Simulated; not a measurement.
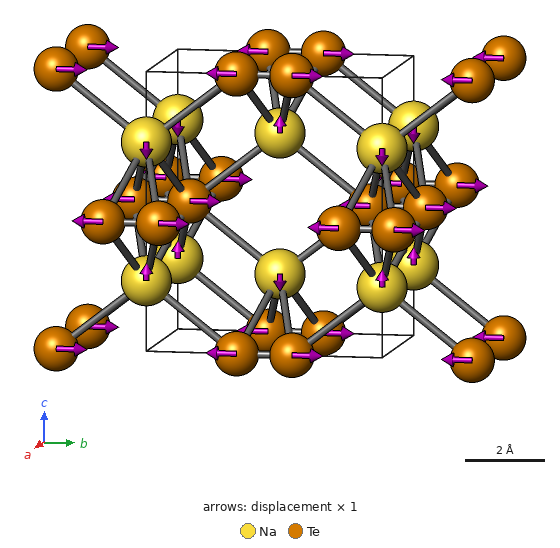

This is a relaxation of solid NaTe (a generated structure, set up in Immm) (coarse preliminary run). The starting structure is drawn; purple arrows show the displacements (the part carried along by the change of the cell is left out), at their true length.

The picture is a ball-and-stick view of the conventional cell (2 times the calculation's cell), seen slightly off an axis. Lengths and directions refer to the drawn axes.

Case: Cs → Na, O → Te on all its sites, cell and atoms relaxed.

These are results of DFT LDA, scalar-relativistic, plane waves, PAW, not measurements. (plane-wave cutoff 420 eV; k-point mesh 6 × 6 × 6; occupations gaussian; smearing width 0.1 eV; no spin polarisation; cell and atoms relaxed; force threshold 0.05 eV/Å; at most 60 steps)

Question: Describe the change and its energy.

Answer: The largest moves relative to the cell, 0.82 Å, are those of Te atoms. By element the largest moves are Te 0.82 Å, Na 0.47 Å. Cell: a 4.132 → 4.315 Å (+4.4 %), b 6.124 → 6.103 Å (−0.3 %), c 7.201 → 8.948 Å (+24.3 %). Volume +29.3 %. Some distances before and after: Te–Te 4.682 → 3.025 Å, Te–Te 1.441 → 3.078 Å, Na–Te 2.825 → 3.178 Å, Na–Te 2.962 → 3.112 Å. Among the angles between lasting bonds that change: Te–Na–Te 104.5° → 58.2°, Te–Na–Te 101.5° → 113.0°, Te–Na–Te 126.1° → 135.9°. The space group stays Immm (No. 71). After 15 accepted moves (17 points after the start) the energy has fallen by 14335 meV per atom. The largest force component goes from 210 to 0.018 eV/Å. Pressure: 185.85 GPa at the start and 0.04 GPa at the end. The SCF was repeated twice at an unchanged geometry on a basis and grid sized afresh for the cell, which shifted the energy by 10.8 meV per atom at most.

Time and hardware: the LDA cell relaxation behind this (4 atoms in its input) took 2.6 min of wall time on one thread of Arm Neoverse V1, with a peak memory of 0.43 GiB. The command was `dft run input.yaml --threads 1 --pin off --max-ram 2560MiB --backend cpu --events-out ev --progress --plain --runs-dir out`. The host was shared, and the program was a development build.
